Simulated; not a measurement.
**Run report: Ge, geometry relaxation (part 2 of 3)**

The same run, continued: Ge (slab, 9 atoms in the cell); DFT PBEsol, scalar-relativistic, plane waves, PAW, no spin polarisation; cutoff 420 eV, 7×5×1 k-mesh, Gaussian smearing of 0.1 eV. The structure derives from an entry of the Crystallography Open Database. The input holds or restrains some coordinates. It belongs to a series of runs on one base structure; here: Ge put at a top Ge site.

Geometry of the input (Å; fractional positions):
```
4.0134  0.0000  0.0000
0.0000  5.6758  0.0000
0.0000  0.0000  25.0201
Ge 0.5000  0.0000  0.3397
Ge 0.0000  0.2500  0.3397
Ge 0.0000  0.5000  0.4199
Ge 0.5000  0.7500  0.4199
Ge 0.5000  -0.0012  0.5025
Ge 0.0000  0.2512  0.5025
Ge 0.0000  0.5028  0.5819
Ge 0.5000  0.7472  0.5819
Ge 0.0000  0.5028  0.6778
```

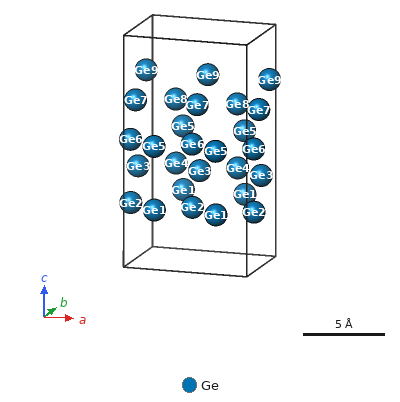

Fig. 1: The geometry at step 10 of the log (spheres-only view of the 2 × 1 repeat of the cell, with the vacuum cut short, seen slightly off an axis; atoms are numbered from 1 in the order of the input).

### What the program printed, continued
```
relax step   4: F+E_penalty+E_count = -38276.94288417 eV  Δ(F+E_penalty+E_count) = -1.670e-1 eV  max|allowed force component| = 5.174e-1 eV/Å  Δτ_max = 0.1948 Å  (5 SCF iters, dr2 threshold 1.00e-4 eV, accepted)
efield: sawtooth ramp at fractional position 0.9888 (handed on by an earlier solve), width 0.0400; the density the first Hamiltonian is built on has a dipole p = 0.074 e·Å; the dipole correction subtracts the counter field D = 2.36e-2 V/Å, which shifts the + side's vacuum level by -0.59 eV against the − side's; the planar-averaged density in the ramp window peaks in size at 1.6e-5 e/Å³
preconditioner: auto → LDOS  [metal: Δε(μ)=0.063 eV  Ē_g=21.826 eV  σ=0.100 eV  W_gap=0.34  n_scr=96 (ndim 8)  ℏωp=17.5 eV  f_vac=0.583  D(μ)=6.47/eV (n_scr^D=24)  β→1.0]
SCF 5 converged in 5 iterations: F = -38277.096130 eV  dr2 = 5.95e-5
relax step   5: F+E_penalty+E_count = -38277.09612960 eV  Δ(F+E_penalty+E_count) = -1.532e-1 eV  max|allowed force component| = 3.540e-1 eV/Å  Δτ_max = 0.1954 Å  (5 SCF iters, dr2 threshold 1.00e-4 eV, accepted)
efield: sawtooth ramp at fractional position 0.9888 (handed on by an earlier solve), width 0.0400; the density the first Hamiltonian is built on has a dipole p = 0.084 e·Å; the dipole correction subtracts the counter field D = 2.67e-2 V/Å, which shifts the + side's vacuum level by -0.67 eV against the − side's; the planar-averaged density in the ramp window peaks in size at 2.2e-5 e/Å³
preconditioner: auto → LDOS  [metal: Δε(μ)=0.058 eV  Ē_g=21.832 eV  σ=0.100 eV  W_gap=0.31  n_scr=96 (ndim 8)  ℏωp=17.5 eV  f_vac=0.584  D(μ)=6.12/eV (n_scr^D=24)  β→1.0]
SCF 6 converged in 5 iterations: F = -38277.204961 eV  dr2 = 3.73e-5
relax step   6: F+E_penalty+E_count = -38277.20496144 eV  Δ(F+E_penalty+E_count) = -1.088e-1 eV  max|allowed force component| = 2.900e-1 eV/Å  Δτ_max = 0.1951 Å  (5 SCF iters, dr2 threshold 5.87e-5 eV, accepted)
efield: sawtooth ramp at fractional position 0.9888 (handed on by an earlier solve), width 0.0400; the density the first Hamiltonian is built on has a dipole p = 0.087 e·Å; the dipole correction subtracts the counter field D = 2.77e-2 V/Å, which shifts the + side's vacuum level by -0.69 eV against the − side's; the planar-averaged density in the ramp window peaks in size at 1.8e-5 e/Å³
preconditioner: auto → LDOS  [metal: Δε(μ)=0.060 eV  Ē_g=21.829 eV  σ=0.100 eV  W_gap=0.32  n_scr=96 (ndim 8)  ℏωp=17.5 eV  f_vac=0.584  D(μ)=5.76/eV (n_scr^D=24)  β→1.0]
SCF 7 converged in 5 iterations: F = -38277.301587 eV  dr2 = 7.51e-6
relax step   7: F+E_penalty+E_count = -38277.30158687 eV  Δ(F+E_penalty+E_count) = -9.663e-2 eV  max|allowed force component| = 3.015e-1 eV/Å  Δτ_max = 0.1952 Å  (5 SCF iters, dr2 threshold 3.94e-5 eV, accepted)
efield: sawtooth ramp at fractional position 0.9888 (handed on by an earlier solve), width 0.0400; the density the first Hamiltonian is built on has a dipole p = 0.085 e·Å; the dipole correction subtracts the counter field D = 2.69e-2 V/Å, which shifts the + side's vacuum level by -0.67 eV against the − side's; the planar-averaged density in the ramp window peaks in size at 1.0e-5 e/Å³
preconditioner: auto → LDOS  [metal: Δε(μ)=0.023 eV  Ē_g=21.844 eV  σ=0.100 eV  W_gap=0.13  n_scr=96 (ndim 8)  ℏωp=17.5 eV  f_vac=0.584  D(μ)=5.76/eV (n_scr^D=24)  β→1.0]
SCF 8 converged in 5 iterations: F = -38277.383061 eV  dr2 = 5.81e-6
relax step   8: F+E_penalty+E_count = -38277.38306123 eV  Δ(F+E_penalty+E_count) = -8.147e-2 eV  max|allowed force component| = 2.198e-1 eV/Å  Δτ_max = 0.1955 Å  (5 SCF iters, dr2 threshold 6.10e-5 eV, accepted)
efield: sawtooth ramp at fractional position 0.9888 (handed on by an earlier solve), width 0.0400; the density the first Hamiltonian is built on has a dipole p = 0.073 e·Å; the dipole correction subtracts the counter field D = 2.32e-2 V/Å, which shifts the + side's vacuum level by -0.58 eV against the − side's; the planar-averaged density in the ramp window peaks in size at 7.3e-6 e/Å³
preconditioner: auto → LDOS  [metal: Δε(μ)=0.027 eV  Ē_g=21.826 eV  σ=0.100 eV  W_gap=0.15  n_scr=96 (ndim 8)  ℏωp=17.5 eV  f_vac=0.584  D(μ)=5.91/eV (n_scr^D=24)  β→1.0]
SCF 9 converged in 6 iterations: F = -38277.442802 eV  dr2 = 3.21e-6
relax step   9: F+E_penalty+E_count = -38277.44280155 eV  Δ(F+E_penalty+E_count) = -5.974e-2 eV  max|allowed force component| = 3.196e-1 eV/Å  Δτ_max = 0.1941 Å  (6 SCF iters, dr2 threshold 2.57e-5 eV, accepted)
efield: sawtooth ramp at fractional position 0.9888 (handed on by an earlier solve), width 0.0400; the density the first Hamiltonian is built on has a dipole p = 0.061 e·Å; the dipole correction subtracts the counter field D = 1.93e-2 V/Å, which shifts the + side's vacuum level by -0.48 eV against the − side's; the planar-averaged density in the ramp window peaks in size at 7.2e-6 e/Å³
preconditioner: auto → LDOS  [metal: Δε(μ)=0.037 eV  Ē_g=21.844 eV  σ=0.100 eV  W_gap=0.20  n_scr=96 (ndim 8)  ℏωp=17.5 eV  f_vac=0.586  D(μ)=6.53/eV (n_scr^D=24)  β→1.0]
SCF 10 converged in 5 iterations: F = -38277.490921 eV  dr2 = 4.43e-5
relax step  10: F+E_penalty+E_count = -38277.49092065 eV  Δ(F+E_penalty+E_count) = -4.812e-2 eV  max|allowed force component| = 1.108e-1 eV/Å  Δτ_max = 0.1959 Å  (5 SCF iters, dr2 threshold 5.43e-5 eV, accepted)
efield: sawtooth ramp at fractional position 0.9888 (handed on by an earlier solve), width 0.0400; the density the first Hamiltonian is built on has a dipole p = 0.047 e·Å; the dipole correction subtracts the counter field D = 1.49e-2 V/Å, which shifts the + side's vacuum level by -0.37 eV against the − side's; the planar-averaged density in the ramp window peaks in size at 3.7e-6 e/Å³
preconditioner: auto → LDOS  [metal: Δε(μ)=0.022 eV  Ē_g=21.856 eV  σ=0.100 eV  W_gap=0.12  n_scr=96 (ndim 8)  ℏωp=17.5 eV  f_vac=0.587  D(μ)=6.92/eV (n_scr^D=24)  β→1.0]
SCF 11 converged in 7 iterations: F = -38277.512449 eV  dr2 = 6.57e-7
relax step  11: F+E_penalty+E_count = -38277.51244881 eV  Δ(F+E_penalty+E_count) = -2.153e-2 eV  max|allowed force component| = 1.513e-1 eV/Å  Δτ_max = 0.2000 Å  (7 SCF iters, dr2 threshold 1.48e-6 eV, accepted)
efield: sawtooth ramp at fractional position 0.9888 (handed on by an earlier solve), width 0.0400; the density the first Hamiltonian is built on has a dipole p = 0.039 e·Å; the dipole correction subtracts the counter field D = 1.25e-2 V/Å, which shifts the + side's vacuum level by -0.31 eV against the − side's; the planar-averaged density in the ramp window peaks in size at 5.8e-6 e/Å³
preconditioner: auto → LDOS  [metal: Δε(μ)=0.007 eV  Ē_g=21.831 eV  σ=0.100 eV  W_gap=0.04  n_scr=96 (ndim 8)  ℏωp=17.5 eV  f_vac=0.588  D(μ)=6.76/eV (n_scr^D=24)  β→1.0]
SCF 12 converged in 7 iterations: F = -38277.524228 eV  dr2 = 3.74e-7
relax step  12: F+E_penalty+E_count = -38277.52422790 eV  Δ(F+E_penalty+E_count) = -1.178e-2 eV  max|allowed force component| = 1.651e-1 eV/Å  Δτ_max = 0.1930 Å  (7 SCF iters, dr2 threshold 2.75e-6 eV, accepted)
efield: sawtooth ramp at fractional position 0.9888 (handed on by an earlier solve), width 0.0400; the density the first Hamiltonian is built on has a dipole p = 0.028 e·Å; the dipole correction subtracts the counter field D = 8.95e-3 V/Å, which shifts the + side's vacuum level by -0.22 eV against the − side's; the planar-averaged density in the ramp window peaks in size at 4.6e-6 e/Å³
preconditioner: auto → LDOS  [metal: Δε(μ)=0.018 eV  Ē_g=21.845 eV  σ=0.100 eV  W_gap=0.10  n_scr=96 (ndim 8)  ℏωp=17.5 eV  f_vac=0.589  D(μ)=6.75/eV (n_scr^D=24)  β→1.0]
SCF 13 converged in 4 iterations: F = -38277.529354 eV  dr2 = 9.13e-6
relax step  13: F+E_penalty+E_count = -38277.52935392 eV  Δ(F+E_penalty+E_count) = -5.126e-3 eV  max|allowed force component| = 2.262e-2 eV/Å  Δτ_max = 0.0627 Å  (4 SCF iters, dr2 threshold 2.72e-5 eV, accepted)
efield: sawtooth ramp at fractional position 0.9888 (handed on by an earlier solve), width 0.0400; the density the first Hamiltonian is built on has a dipole p = 0.030 e·Å; the dipole correction subtracts the counter field D = 9.44e-3 V/Å, which shifts the + side's vacuum level by -0.24 eV against the − side's; the planar-averaged density in the ramp window peaks in size at 4.6e-6 e/Å³
preconditioner: auto → LDOS  [metal: Δε(μ)=0.017 eV  Ē_g=21.838 eV  σ=0.100 eV  W_gap=0.10  n_scr=96 (ndim 8)  ℏωp=17.5 eV  f_vac=0.589  D(μ)=6.79/eV (n_scr^D=24)  β→1.0]
SCF 14 converged in 5 iterations: F = -38277.529365 eV  dr2 = 1.16e-8
relax step  14: F+E_penalty+E_count = -38277.52936479 eV  Δ(F+E_penalty+E_count) = -1.087e-5 eV  max|allowed force component| = 2.233e-2 eV/Å  Δτ_max = 0.0000 Å  (5 SCF iters, accepted)
SCF iter   1: F=—  HF=-38277.529718 eV  |F-HF|=—  |Δ(HF+E_count)|=         —  Δρ=2.92e-4  dr2=4.02e-4  ethr=4.09e-6  p=0.030 e·Å  D=9.51e-3 V/Å  ΔV_dip=-0.24 eV  dr2_dipole=7.60e-6  V_vac-E_F(+/−)=4.51/4.75 eV  ⟨swp⟩=2.2  Hψ=1461  notcnv=0  defer=66
efield: sawtooth ramp at fractional position 0.9888 (handed on by an earlier solve), width 0.0400; the density the first Hamiltonian is built on has a dipole p = 0.030 e·Å; the dipole correction subtracts the counter field D = 9.51e-3 V/Å, which shifts the + side's vacuum level by -0.24 eV against the − side's; the planar-averaged density in the ramp window peaks in size at 5.1e-6 e/Å³
preconditioner: auto → LDOS  [metal: Δε(μ)=0.013 eV  Ē_g=21.837 eV  σ=0.100 eV  W_gap=0.07  n_scr=96 (ndim 8)  ℏωp=17.5 eV  f_vac=0.589  D(μ)=6.82/eV (n_scr^D=24)  β→1.0]
SCF iter   2: F=—  HF=-38277.529673 eV  |F-HF|=—  |Δ(HF+E_count)|=   4.44e-5  Δρ=7.64e-5  dr2=7.18e-5  ethr=3.19e-7  p=0.030 e·Å  D=9.37e-3 V/Å  ΔV_dip=-0.23 eV  dr2_dipole=8.99e-6  V_vac-E_F(+/−)=4.52/4.75 eV  ⟨swp⟩=2.0  Hψ=1235  notcnv=0  defer=66
SCF iter   3: F=—  HF=-38277.529735 eV  |F-HF|=—  |Δ(HF+E_count)|=   6.16e-5  Δρ=3.63e-5  dr2=1.89e-5  ethr=5.70e-8  p=0.030 e·Å  D=9.37e-3 V/Å  ΔV_dip=-0.23 eV  dr2_dipole=8.46e-7  V_vac-E_F(+/−)=4.52/4.75 eV  ⟨swp⟩=2.1  Hψ=1594  notcnv=0  defer=66
SCF iter   4: F=—  HF=-38277.529733 eV  |F-HF|=—  |Δ(HF+E_count)|=   2.38e-6  Δρ=1.37e-5  dr2=2.88e-6  ethr=1.50e-8  p=0.029 e·Å  D=9.35e-3 V/Å  ΔV_dip=-0.23 eV  dr2_dipole=2.69e-7  V_vac-E_F(+/−)=4.52/4.75 eV  ⟨swp⟩=2.4  Hψ=1339  notcnv=0  defer=66
SCF iter   5: F=—  HF=-38277.529733 eV  |F-HF|=—  |Δ(HF+E_count)|=   3.12e-8  Δρ=5.79e-6  dr2=3.52e-7  ethr=2.29e-9  p=0.029 e·Å  D=9.33e-3 V/Å  ΔV_dip=-0.23 eV  dr2_dipole=2.20e-8  V_vac-E_F(+/−)=4.52/4.75 eV  ⟨swp⟩=2.8  Hψ=1627  notcnv=0  defer=66
SCF iter   6: F=-38277.529733 eV  HF=-38277.529733 eV  |F-HF|=7.54e-9  |Δ(HF+E_count)|=   2.29e-8  Δρ=1.31e-6  dr2=3.15e-8  ethr=7.94e-11  p=0.029 e·Å  D=9.33e-3 V/Å  ΔV_dip=-0.23 eV  dr2_dipole=4.52e-9  V_vac-E_F(+/−)=4.52/4.75 eV  ⟨swp⟩=15.9  Hψ=7098  notcnv=0
SCF 15 converged in 6 iterations: F = -38277.529733 eV  dr2 = 3.15e-8
relax step  15: F+E_penalty+E_count = -38277.52973270 eV  Δ(F+E_penalty+E_count) = -3.679e-4 eV  max|allowed force component| = 7.783e-3 eV/Å  Δτ_max = 0.0194 Å  (6 SCF iters, accepted)
SCF converged after 6 iterations
Free energy (F): -38277.529733 eV
Harris-Foulkes:  -38277.529733 eV  (|F-HF|=7.54e-9)
Internal energy: -38277.495648 eV  (E = F + TS)
E sigma→0 (E₀):  -38277.512690 eV
Entropy (-TS):   -0.034085 eV (-3.787 meV/atom)
Fermi energy:    -0.064343 eV
Dipole field:    D = 0.009382 V/Å  (p = 0.029550 e·Å, saw-weighted, corrected)
Work function:   Φ+ = 4.5156 eV   Φ− = 4.7504 eV
Levels:          The Fermi level and band energies are counted from a zero that moves with the ramp; work functions are not
--- Per-component energies (eV) ---
  E_band       = -2381.832827
  E_kinetic    = 993.013457
  E_local      = -129841.992699  (includes V_loc(G=0)·N_el)
  E_nonlocal   = 3767.214067
  E_hartree    = 63033.120318
  E_xc         = -669.072212
  E_vxc        = -574.444397  (∫ρ·V_xc dr)
  E_paw        = -17797.318222  (= ΣΔE_a)
  E_vpaw       = -2792.644946  (= ΣTr[D̂ρ^β])
  E_aug_tail   = 0.002799  (compensation charges beyond the density's cutoff)
  E_efield     = 0.000139  (sawtooth field / dipole correction)
  E_vefield    = 0.791839  (∫n·V_field dr)
  E_ewald      = 42229.275279
  E_core_change = 8.261426  (= ΣΔE_core)
  E_smearing   = -0.034085  (= −TS)
  E_closure    = 0.000000  (closes the sum)
  Σ components = -38277.529733   (vs F -38277.529733, Δ=0.00e0)
--- Forces (eV/Å), atoms counted from 1 ---
  atom   1  Ge     0.00000000     0.18197147    -0.01856208
  atom   2  Ge     0.00000000    -0.16652134     0.05246993
  atom   3  Ge     0.00000000    -0.27714404     0.04165006
  atom   4  Ge     0.00000000     0.25798833    -0.08180255
  atom   5  Ge     0.00000000     0.00302734    -0.00429421
  atom   6  Ge     0.00000000     0.00175915     0.00705295
  atom   7  Ge     0.00000000     0.00087352    -0.00091513
  atom   8  Ge     0.00000000    -0.00778316    -0.00152416
  atom   9  Ge     0.00000000     0.00580367     0.00592529
  max |Σ_I F_I| component: 2.51e-5 eV/Å
--- Band table (eV; the first three rows and the last of 12) ---
  k-point 0: bands = ["-24.6549", "-24.6431", "-24.6400", "-24.6376", "-24.6318", "-24.6155", "-24.6048", "-24.5984", "-24.5984", "-24.5815", "-24.5654", "-24.5642", "-24.5583", "-24.5477", "-24.5437", "-24.5382", "-24.5311", "-24.5295", "-24.5011", "-24.4918", "-24.4819", "-24.4611", "-24.4550", "-24.4237", "-24.4196", "-24.4153", "-24.4095", "-24.4031", "-24.3806", "-24.3777", "-24.3706", "-24.3659", "-24.3507", "-24.3409", "-24.3305", "-24.3140", "-24.3091", "-24.2904", "-24.2703", "-24.2549", "-24.2106", "-24.1617", "-24.1575", "-24.1526", "-24.0863", "-12.0763", "-11.3155", "-10.1168", "-8.9901", "-8.1331", "-7.1163", "-6.2199", "-4.8733", "-3.8487", "-3.1344", "-2.4485", "-2.2898", "-1.9747", "-1.8104", "-0.8425", "-0.7938", "-0.0469", "-0.0318", "0.3387", "0.6622", "1.4370", "1.7355", "2.0019", "2.4026", "2.4093", "2.9208", "3.4988", "3.9529", "4.1725", "4.2226", "4.5700"]
  k-point 1: bands = ["-24.6546", "-24.6408", "-24.6389", "-24.6363", "-24.6305", "-24.6144", "-24.6054", "-24.6034", "-24.6001", "-24.5872", "-24.5657", "-24.5646", "-24.5523", "-24.5476", "-24.5445", "-24.5381", "-24.5322", "-24.5291", "-24.5009", "-24.4996", "-24.4808", "-24.4608", "-24.4445", "-24.4263", "-24.4201", "-24.4153", "-24.4074", "-24.4018", "-24.3828", "-24.3750", "-24.3705", "-24.3672", "-24.3496", "-24.3424", "-24.3321", "-24.3161", "-24.3093", "-24.2912", "-24.2672", "-24.2519", "-24.2123", "-24.1624", "-24.1582", "-24.1523", "-24.0868", "-11.9273", "-11.2136", "-10.1949", "-9.6967", "-7.7591", "-7.0257", "-6.1897", "-5.1887", "-3.4032", "-3.2025", "-2.4555", "-2.3008", "-1.7228", "-1.1463", "-0.9228", "-0.8920", "-0.3934", "-0.0587", "0.3856", "0.6916", "1.1017", "1.6037", "2.0352", "2.2507", "2.4307", "3.1481", "3.6778", "3.8499", "4.0236", "4.3296", "4.5574"]
```

Run time: the PBEsol relaxation behind this (9 atoms in its input) took 7.5 min of wall time on 2 threads of Arm Neoverse V2, with a peak memory of 1 GiB. The command was `dft run input.yaml --threads 2 --pin off --max-ram 5120MiB --backend cpu --events-out ev --progress --plain --runs-dir out`. The host was shared with other jobs. The program was a development build.
